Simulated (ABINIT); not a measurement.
## MgO₂: geometry relaxation (part 4 of 4)

The same run, continued: MgO₂ (R-3m, 3 atoms in the cell); Kohn-Sham DFT of a periodic cell, PBEsol, PseudoDojo NC SR PBEsol v0.4.1 standard, no spin polarisation (ABINIT 10.8.3); cutoff 1142.88 eV, 8×8×8 k-mesh, fermi-dirac of 0.05 eV. The structure derives from a Materials Project entry.

Geometry of the input (Å; fractional positions):
```
1.6048  0.9265  3.4940
-1.6048  0.9265  3.4940
0.0000  -1.8530  3.4940
Mg 0.0000  0.0000  0.0000
O  0.5712  0.5712  0.5712
O  0.4288  0.4288  0.4288
```

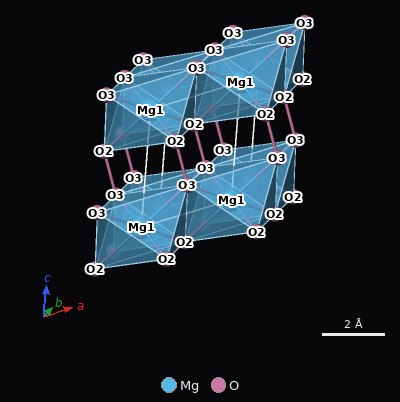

*The geometry at step 4 of the log (polyhedral view of the reduced cell, seen slightly off an axis; polyhedra are completed across the faces of the cell; atoms are numbered from 1 in the order of the input).*

Output, continued
```
 Cartesian components of stress tensor (hartree/bohr^3)
  sigma(1 1)= -2.31281387E-07  sigma(3 2)=  0.00000000E+00
  sigma(2 2)= -2.31282504E-07  sigma(3 1)=  0.00000000E+00
  sigma(3 3)=  1.18245187E-06  sigma(2 1)=  0.00000000E+00

--- !ResultsGS
iteration_state: {dtset: 1, itime: 8, icycle: 1, }
comment   : Summary of ground state results
lattice_vectors:
- [  2.9934248,   1.7282546,   6.5302397, ]
- [ -2.9934248,   1.7282546,   6.5302397, ]
- [  0.0000000,  -3.4565093,   6.5302397, ]
lattice_lengths: [   7.38861,    7.38861,    7.38861, ]
lattice_angles: [ 47.800,  47.800,  47.800, ] # degrees, (23, 13, 12)
lattice_volume:   2.0270127E+02
convergence: {deltae: -9.521E-13, res2:  9.306E-13, residm:  3.652E-10, diffor: null, }
etotal    :  -9.22956784E+01
entropy   :   0.00000000E+00
fermie    :   1.88005894E-01
cartesian_stress_tensor: # hartree/bohr^3
- [ -2.31281387E-07,   0.00000000E+00,   0.00000000E+00, ]
- [  0.00000000E+00,  -2.31282504E-07,   0.00000000E+00, ]
- [  0.00000000E+00,   0.00000000E+00,   1.18245187E-06, ]
pressure_GPa:  -7.0599E-03
xred      :
- [ -1.7473E-19,   4.2865E-20,   1.4842E-19, Mg]
- [  5.7085E-01,   5.7085E-01,   5.7085E-01,  O]
- [  4.2915E-01,   4.2915E-01,   4.2915E-01,  O]
cartesian_forces: # hartree/bohr
- [ -0.00000000E+00,  -0.00000000E+00,  -0.00000000E+00, ]
- [ -2.96936548E-21,  -3.62594941E-22,  -7.62488182E-05, ]
- [  2.96936548E-21,   3.62594941E-22,   7.62488182E-05, ]
force_length_stats: {min:   0.00000000E+00, max:   7.62488182E-05, mean:   5.08325455E-05, }
...

 Integrated electronic density in atomic spheres:
 ------------------------------------------------
 Atom  Sphere_radius  Integrated_density
    1        2.00000          8.38240157
    2        2.00000          6.35082966
    3        2.00000          6.35082966

---OUTPUT-----------------------------------------------------------------------

 Cartesian coordinates (xcart) [bohr]
 -6.51370386856116E-19 -7.40934674574100E-19  1.08108119119641E-19
 -2.12566922493405E-16 -1.49988771195792E-17  1.11834312096779E+01
 -2.34442247437056E-16  3.43126418908528E-17  8.40728802716385E+00
 Reduced coordinates (xred)
 -1.74734935130052E-19  4.28654466677633E-20  1.48424488482350E-19
  5.70853528881505E-01  5.70853528881505E-01  5.70853528881505E-01
  4.29146471118495E-01  4.29146471118495E-01  4.29146471118495E-01
 Cartesian forces (fcart) [Ha/bohr]; max,rms= 7.62488E-05 3.59440E-05 (free atoms)
 -0.00000000000000E+00 -0.00000000000000E+00 -0.00000000000000E+00
 -2.96936547666330E-21 -3.62594941016945E-22 -7.62488181900754E-05
  2.96936547666330E-21  3.62594941016945E-22  7.62488181900754E-05
 Gradient of E wrt nuclear positions in reduced coordinates (gred)
  0.00000000000000E+00 -0.00000000000000E+00 -0.00000000000000E+00
  4.97923063100920E-04  4.97923063100920E-04  4.97923063100920E-04
 -4.97923063100920E-04 -4.97923063100920E-04 -4.97923063100920E-04
 Scale of Primitive Cell (acell) [bohr]
  7.38860524420541E+00  7.38860524420541E+00  7.38860524426386E+00
 Real space primitive translations (rprimd) [bohr]
  2.99342483443499E+00  1.72825463404324E+00  6.53023974561391E+00
 -2.99342483443499E+00  1.72825463404324E+00  6.53023974561391E+00
  0.00000000000000E+00 -3.45650926808649E+00  6.53023974561391E+00
 Unitary Cell Volume (ucvol) [Bohr^3]=  2.02701267190888E+02
 Angles (23,13,12)= [degrees]
  4.77998911229855E+01  4.77998911229855E+01  4.77998911213509E+01
 Lengths [Bohr]
  7.38860524420541E+00  7.38860524420541E+00  7.38860524426386E+00
 Stress tensor in cartesian coordinates (strten) [Ha/bohr^3]
 -2.31281386778304E-07  0.00000000000000E+00  0.00000000000000E+00
  0.00000000000000E+00 -2.31282503596747E-07  0.00000000000000E+00
  0.00000000000000E+00  0.00000000000000E+00  1.18245187427125E-06
 Total energy (etotal) [Ha]= -9.22956783871984E+01

 Difference of energy with previous step (new-old):
           Absolute (Ha)=-1.49889E-07
           Relative     =-1.62401E-09

--- Iteration: ( 9/50) Internal Cycle: (1/1)
--------------------------------------------------------------------------------

---SELF-CONSISTENT-FIELD CONVERGENCE--------------------------------------------

--- !BeginCycle
iteration_state: {dtset: 1, itime: 9, icycle: 1, }
solver: {iscf: 7, nstep: 80, nline: 4, wfoptalg: 0, }
tolerances: {tolvrs: 1.00E-12, }
...

     iter   Etot(hartree)      deltaE(h)  residm     vres2
 ETOT  1  -92.295678299279    -9.230E+01 2.365E-05 1.460E-03
 ETOT  2  -92.295678368768    -6.949E-08 9.416E-10 2.877E-04
 ETOT  3  -92.295678397841    -2.907E-08 1.608E-09 1.507E-05
 ETOT  4  -92.295678399479    -1.638E-09 8.393E-11 6.200E-07
 ETOT  5  -92.295678399513    -3.348E-11 1.288E-11 9.183E-09
 ETOT  6  -92.295678399512     5.684E-13 9.635E-12 2.005E-10
 ETOT  7  -92.295678399512     5.542E-13 2.859E-12 2.353E-12
 ETOT  8  -92.295678399512    -6.253E-13 3.921E-12 1.907E-13

 At SCF step    8       vres2   =  1.91E-13 < tolvrs=  1.00E-12 =>converged.

 Cartesian components of stress tensor (hartree/bohr^3)
  sigma(1 1)= -2.06787923E-08  sigma(3 2)=  0.00000000E+00
  sigma(2 2)= -2.06799092E-08  sigma(3 1)=  0.00000000E+00
  sigma(3 3)=  1.17356962E-07  sigma(2 1)=  0.00000000E+00

--- !ResultsGS
iteration_state: {dtset: 1, itime: 9, icycle: 1, }
comment   : Summary of ground state results
lattice_vectors:
- [  2.9934535,   1.7282712,   6.5300576, ]
- [ -2.9934535,   1.7282712,   6.5300576, ]
- [  0.0000000,  -3.4565423,   6.5300576, ]
lattice_lengths: [   7.38846,    7.38846,    7.38846, ]
lattice_angles: [ 47.801,  47.801,  47.801, ] # degrees, (23, 13, 12)
lattice_volume:   2.0269949E+02
convergence: {deltae: -6.253E-13, res2:  1.907E-13, residm:  3.921E-12, diffor: null, }
etotal    :  -9.22956784E+01
entropy   :   0.00000000E+00
fermie    :   1.87997637E-01
cartesian_stress_tensor: # hartree/bohr^3
- [ -2.06787923E-08,   0.00000000E+00,   0.00000000E+00, ]
- [  0.00000000E+00,  -2.06799092E-08,   0.00000000E+00, ]
- [  0.00000000E+00,   0.00000000E+00,   1.17356962E-07, ]
pressure_GPa:  -7.4532E-04
xred      :
- [ -1.7387E-19,   4.3218E-20,   1.4751E-19, Mg]
- [  5.7085E-01,   5.7085E-01,   5.7085E-01,  O]
- [  4.2915E-01,   4.2915E-01,   4.2915E-01,  O]
cartesian_forces: # hartree/bohr
- [ -0.00000000E+00,  -0.00000000E+00,  -0.00000000E+00, ]
- [  3.97875047E-23,  -4.05541590E-22,  -2.16246586E-06, ]
- [ -3.97875047E-23,   4.05541590E-22,   2.16246586E-06, ]
force_length_stats: {min:   0.00000000E+00, max:   2.16246586E-06, mean:   1.44164391E-06, }
...

 Integrated electronic density in atomic spheres:
 ------------------------------------------------
 Atom  Sphere_radius  Integrated_density
    1        2.00000          8.38237371
    2        2.00000          6.35098108
    3        2.00000          6.35098108

---OUTPUT-----------------------------------------------------------------------

 Cartesian coordinates (xcart) [bohr]
 -6.49829205718493E-19 -7.35661536388652E-19  1.10093103509741E-19
  2.85660251182390E-16 -2.85768352803281E-16  1.11830156125365E+01
  2.11396270465916E-16 -1.69189735266966E-16  8.40715731252248E+00
 Reduced coordinates (xred)
 -1.73865788739091E-19  4.32176612217403E-20  1.47507565756752E-19
  5.70848233719857E-01  5.70848233719857E-01  5.70848233719857E-01
  4.29151766280143E-01  4.29151766280143E-01  4.29151766280143E-01
 Cartesian forces (fcart) [Ha/bohr]; max,rms= 2.16247E-06 1.01940E-06 (free atoms)
 -0.00000000000000E+00 -0.00000000000000E+00 -0.00000000000000E+00
  3.97875046809666E-23 -4.05541589693648E-22 -2.16246586360873E-06
 -3.97875046809666E-23  4.05541589693648E-22  2.16246586360873E-06
 Gradient of E wrt nuclear positions in reduced coordinates (gred)
  0.00000000000000E+00 -0.00000000000000E+00 -0.00000000000000E+00
  1.41210267375440E-05  1.41210267375440E-05  1.41210267375440E-05
 -1.41210267375440E-05 -1.41210267375440E-05 -1.41210267375440E-05
 Scale of Primitive Cell (acell) [bohr]
  7.38845976341841E+00  7.38845976341841E+00  7.38845976347686E+00
 Real space primitive translations (rprimd) [bohr]
  2.99345346610136E+00  1.72827116454353E+00  6.53005764168632E+00
 -2.99345346610136E+00  1.72827116454353E+00  6.53005764168632E+00
  0.00000000000000E+00 -3.45654232908706E+00  6.53005764168632E+00
 Unitary Cell Volume (ucvol) [Bohr^3]=  2.02699492137531E+02
 Angles (23,13,12)= [degrees]
  4.78013767079353E+01  4.78013767079353E+01  4.78013767063007E+01
 Lengths [Bohr]
  7.38845976341841E+00  7.38845976341841E+00  7.38845976347686E+00
 Stress tensor in cartesian coordinates (strten) [Ha/bohr^3]
 -2.06787923000273E-08  0.00000000000000E+00  0.00000000000000E+00
  0.00000000000000E+00 -2.06799091635734E-08  0.00000000000000E+00
  0.00000000000000E+00  0.00000000000000E+00  1.17356961983409E-07
 Total energy (etotal) [Ha]= -9.22956783995122E+01

 Difference of energy with previous step (new-old):
           Absolute (Ha)=-1.23138E-08
           Relative     =-1.33417E-10

 At Broyd/MD step   9, gradients are converged :
  max grad (force/stress) = 1.1736E-05 < tolmxf= 2.0000E-05 ha/bohr (free atoms)

================================================================================

 ----iterations are completed or convergence reached----

 Mean square residual over all n,k,spin=   55.943E-16; max=  39.210E-13
 reduced coordinates (array xred) for    3 atoms
      -0.000000000000      0.000000000000      0.000000000000
       0.570848233720      0.570848233720      0.570848233720
       0.429151766280      0.429151766280      0.429151766280
 rms dE/dt=  1.1530E-05; max dE/dt=  1.4121E-05; dE/dt below (all hartree)
    1       0.000000000000      0.000000000000      0.000000000000
    2       0.000014121027      0.000014121027      0.000014121027
    3      -0.000014121027     -0.000014121027     -0.000014121027

 cartesian coordinates (angstrom) at end:
    1     -0.00000000000000    -0.00000000000000     0.00000000000000
    2      0.00000000000000    -0.00000000000000     5.91779700731206
    3      0.00000000000000    -0.00000000000000     4.44887605524524

 cartesian forces (hartree/bohr) at end:
    1     -0.00000000000000    -0.00000000000000    -0.00000000000000
    2      0.00000000000000    -0.00000000000000    -0.00000216246586
    3     -0.00000000000000     0.00000000000000     0.00000216246586
 frms,max,avg= 1.0193962E-06 2.1624659E-06   0.000E+00  0.000E+00  0.000E+00 h/b

 cartesian forces (eV/Angstrom) at end:
    1     -0.00000000000000    -0.00000000000000    -0.00000000000000
    2      0.00000000000000    -0.00000000000000    -0.00011119846563
    3     -0.00000000000000     0.00000000000000     0.00011119846563
 frms,max,avg= 5.2419459E-05 1.1119847E-04   0.000E+00  0.000E+00  0.000E+00 e/A
 length scales=  7.388459763418  7.388459763418  7.388459763477 bohr
              =  3.909804527822  3.909804527822  3.909804527853 angstroms
 Fermi (or HOMO) energy (hartree) =   0.18800   Average Vxc (hartree)=  -0.39820
 Eigenvalues (hartree) for nkpt=  65  k points:
 kpt#   1, nband= 15, wtk=  0.00195, kpt=  0.0000  0.0000  0.0000 (reduced coord)
  -2.54575   -1.33262   -1.33140   -1.33140   -0.65370   -0.38887   -0.15428    0.01254
   0.01254    0.11084    0.11084    0.31164    0.32475    0.59213    0.65702
      occupation numbers for kpt#   1
   2.00000    2.00000    2.00000    2.00000    2.00000    2.00000    2.00000    2.00000
   2.00000    2.00000    2.00000    0.00000    0.00000    0.00000    0.00000
 prteigrs : prtvol=0 or 1, do not print more k-points.

--- !EnergyTerms
iteration_state     : {dtset: 1, itime: 9, icycle: 1, }
comment             : Components of total free energy in Hartree
kinetic             :  5.59759589709308E+01
hartree             :  2.73373570117901E+01
xc                  : -1.60711501874576E+01
Ewald energy        : -5.56301582575894E+01
psp_core            :  2.34874958720733E+00
local_psp           : -8.30332059250083E+01
non_local_psp       : -2.32232295993851E+01
internal            : -9.22956783995122E+01
'-kT*entropy'       : -3.33884407142202E-14
total_energy        : -9.22956783995122E+01
total_energy_eV     : -2.51149335376397E+03
band_energy         : -1.51179943506678E+01
...

 rms coord change=  2.9865E-04   atom, delta coord (reduced):
     1       -0.000000000000      0.000000000000      0.000000000000
     2       -0.000365766280     -0.000365766280     -0.000365766280
     3        0.000365766280      0.000365766280      0.000365766280

 Cartesian components of stress tensor (hartree/bohr^3)
  sigma(1 1)= -2.06787923E-08  sigma(3 2)=  0.00000000E+00
  sigma(2 2)= -2.06799092E-08  sigma(3 1)=  0.00000000E+00
  sigma(3 3)=  1.17356962E-07  sigma(2 1)=  0.00000000E+00

-Cartesian components of stress tensor (GPa)         [Pressure= -7.4532E-04 GPa]
- sigma(1 1)= -6.08391074E-04  sigma(3 2)=  0.00000000E+00
- sigma(2 2)= -6.08423933E-04  sigma(3 1)=  0.00000000E+00
- sigma(3 3)=  3.45276103E-03  sigma(2 1)=  0.00000000E+00

== END DATASET(S) ==============================================================
================================================================================

 -outvars: echo values of variables after computation  --------
            acell      7.3884597634E+00  7.3884597634E+00  7.3884597635E+00 Bohr
           etotal     -9.2295678400E+01
            fcart     -0.0000000000E+00 -0.0000000000E+00 -0.0000000000E+00
                       3.9787504681E-23 -4.0554158969E-22 -2.1624658636E-06
                      -3.9787504681E-23  4.0554158969E-22  2.1624658636E-06
            rprim      4.0515257062E-01  2.3391494572E-01  8.8381852927E-01
                      -4.0515257062E-01  2.3391494572E-01  8.8381852927E-01
                       0.0000000000E+00 -4.6782989144E-01  8.8381852926E-01
           strten     -2.0678792300E-08 -2.0679909164E-08  1.1735696198E-07
                       0.0000000000E+00  0.0000000000E+00  0.0000000000E+00
           xangst     -3.4387480641E-19 -3.8929531973E-19  5.8258761415E-20
                       1.5116489488E-16 -1.5122209980E-16  5.9177970073E+00
                       1.1186608872E-16 -8.9531352161E-17  4.4488760552E+00
             xred     -1.7386578874E-19  4.3217661222E-20  1.4750756576E-19
                       5.7084823372E-01  5.7084823372E-01  5.7084823372E-01
                       4.2915176628E-01  4.2915176628E-01  4.2915176628E-01
 Calculation completed.
```

Trajectory as extended XYZ (Å, eV, eV/Å), 9 frames, from step=0 to step=8
```
3
Lattice="1.6048 0.9265 3.4940 -1.6048 0.9265 3.4940 0.0000 -1.8530 3.4940" Properties=species:S:1:pos:R:3:forces:R:3 step=0 energy=-2511.47484
Mg    0.0000    0.0000    0.0000    0.0000   0.0000   0.0000
O     0.0000    0.0000    5.9874    0.0000   0.0000  -0.3152
O     0.0000    0.0000    4.4945    0.0000   0.0000   0.3152
3
Lattice="1.5987 0.9230 3.4683 -1.5987 0.9230 3.4683 0.0000 -1.8460 3.4683" Properties=species:S:1:pos:R:3:forces:R:3 step=1 energy=-2511.48758
Mg    0.0000    0.0000    0.0000    0.0000   0.0000   0.0000
O     0.0000    0.0000    5.9403    0.0000   0.0000  -0.0136
O     0.0000    0.0000    4.4648    0.0000   0.0000   0.0136
3
Lattice="1.5901 0.9180 3.4489 -1.5901 0.9180 3.4489 0.0000 -1.8361 3.4489" Properties=species:S:1:pos:R:3:forces:R:3 step=2 energy=-2511.49238
Mg    0.0000    0.0000    0.0000    0.0000   0.0000   0.0000
O     0.0000    0.0000    5.9062    0.0000   0.0000   0.1147
O     0.0000    0.0000    4.4404    0.0000   0.0000  -0.1147
3
Lattice="1.5868 0.9161 3.4484 -1.5868 0.9161 3.4484 0.0000 -1.8323 3.4484" Properties=species:S:1:pos:R:3:forces:R:3 step=3 energy=-2511.49310
Mg    0.0000    0.0000    0.0000    0.0000   0.0000   0.0000
O     0.0000    0.0000    5.9063    0.0000   0.0000   0.0398
O     0.0000    0.0000    4.4388    0.0000   0.0000  -0.0398
3
Lattice="1.5851 0.9152 3.4509 -1.5851 0.9152 3.4509 0.0000 -1.8303 3.4509" Properties=species:S:1:pos:R:3:forces:R:3 step=4 energy=-2511.49328
Mg    0.0000    0.0000    0.0000    0.0000   0.0000   0.0000
O     0.0000    0.0000    5.9112    0.0000   0.0000  -0.0241
O     0.0000    0.0000    4.4416    0.0000   0.0000   0.0241
3
Lattice="1.5848 0.9150 3.4523 -1.5848 0.9150 3.4523 0.0000 -1.8299 3.4523" Properties=species:S:1:pos:R:3:forces:R:3 step=5 energy=-2511.49331
Mg    0.0000    0.0000    0.0000    0.0000   0.0000   0.0000
O     0.0000    0.0000    5.9134    0.0000   0.0000  -0.0277
O     0.0000    0.0000    4.4435    0.0000   0.0000   0.0277
3
Lattice="1.5841 0.9146 3.4553 -1.5841 0.9146 3.4553 0.0000 -1.8292 3.4553" Properties=species:S:1:pos:R:3:forces:R:3 step=6 energy=-2511.49335
Mg    0.0000    0.0000    0.0000    0.0000   0.0000   0.0000
O     0.0000    0.0000    5.9177    0.0000   0.0000  -0.0149
O     0.0000    0.0000    4.4482    0.0000   0.0000   0.0149
3
Lattice="1.5841 0.9146 3.4557 -1.5841 0.9146 3.4557 0.0000 -1.8291 3.4557" Properties=species:S:1:pos:R:3:forces:R:3 step=7 energy=-2511.49335
Mg    0.0000    0.0000    0.0000    0.0000   0.0000   0.0000
O     0.0000    0.0000    5.9180    0.0000   0.0000  -0.0039
O     0.0000    0.0000    4.4489    0.0000   0.0000   0.0039
3
Lattice="1.5841 0.9146 3.4556 -1.5841 0.9146 3.4556 0.0000 -1.8291 3.4556" Properties=species:S:1:pos:R:3:forces:R:3 step=8 energy=-2511.49335
Mg    0.0000    0.0000    0.0000    0.0000   0.0000   0.0000
O     0.0000    0.0000    5.9178    0.0000   0.0000  -0.0001
O     0.0000    0.0000    4.4489    0.0000   0.0000   0.0001
```

Results in brief

```json
{"quantity": "outcome", "value": "converged"}
{"quantity": "space group (tolerance 0.01 Å)", "value": "R-3m (166)"}
{"quantity": "electrons treated", "value": "22"}
{"quantity": "free energy", "value": "−2511.4934 eV"}
{"quantity": "Fermi energy", "value": "5.116 eV"}
{"quantity": "gap on the k-point mesh", "value": "2.43 eV"}
{"quantity": "pressure", "value": "0.00 GPa"}
{"quantity": "final volume", "value": "30.04 Å³"}
{"quantity": "largest force (length of the vector) at the end", "value": "under 0.001 eV/Å"}
{"quantity": "final cell", "value": "a = 3.910 Å, b = 3.910 Å, c = 3.910 Å, α = 47.80°, β = 47.80°, γ = 47.80°"}
{"quantity": "hardware", "value": "1 thread of Arm Neoverse V2, 24 GiB of memory available, shared host"}
{"quantity": "wall time", "value": "15 min"}
{"quantity": "peak memory", "value": "0.14 GiB"}
```
